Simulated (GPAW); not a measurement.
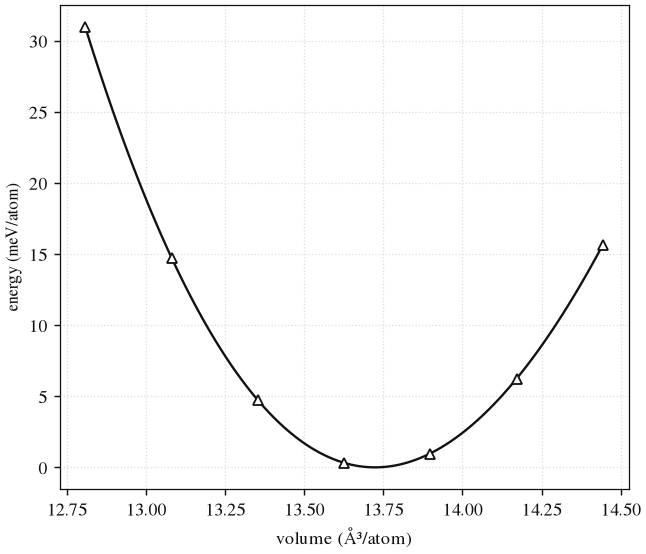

Plotted: energy against volume.

Computed with GPAW 26.7.0: PAW DFT in plane waves, on a grid or in atomic orbitals, no spin polarisation; energies at scaled volumes of the given cell, shape and fractions fixed, counted from the fit's minimum, third-order Birch-Murnaghan fit. Level: HSE06.

For which of these solids was it computed?
A. GaP, F-43m (No. 216)
B. Ge, Fd-3m (No. 227)
C. BAs, F-43m (No. 216)

C, BAs: energy from 0.32 meV/atom to 30.96 meV/atom, V0 13.72 Å³/atom, B0 145 GPa. The others give: GaP, energy from 0.08 meV/atom to 46.27 meV/atom, V0 20.72 Å³/atom, B0 92.1 GPa; Ge, energy from 0.15 meV/atom to 34.14 meV/atom, V0 22.98 Å³/atom, B0 73.9 GPa.

For BAs, limits of the calculation: coarse k mesh.

For GaP, limits of the calculation: coarse k mesh.

For Ge, limits of the calculation: coarse k mesh.

Time and hardware: 3 timed runs behind this (HSE06 equation of state; inputs of 2 atoms) took 21 to 27 min of wall time each, on one thread of AMD EPYC 7R13 (Zen 3) or Intel Xeon 6975P-C (Granite Rapids). The hosts were shared, so the times are rough.
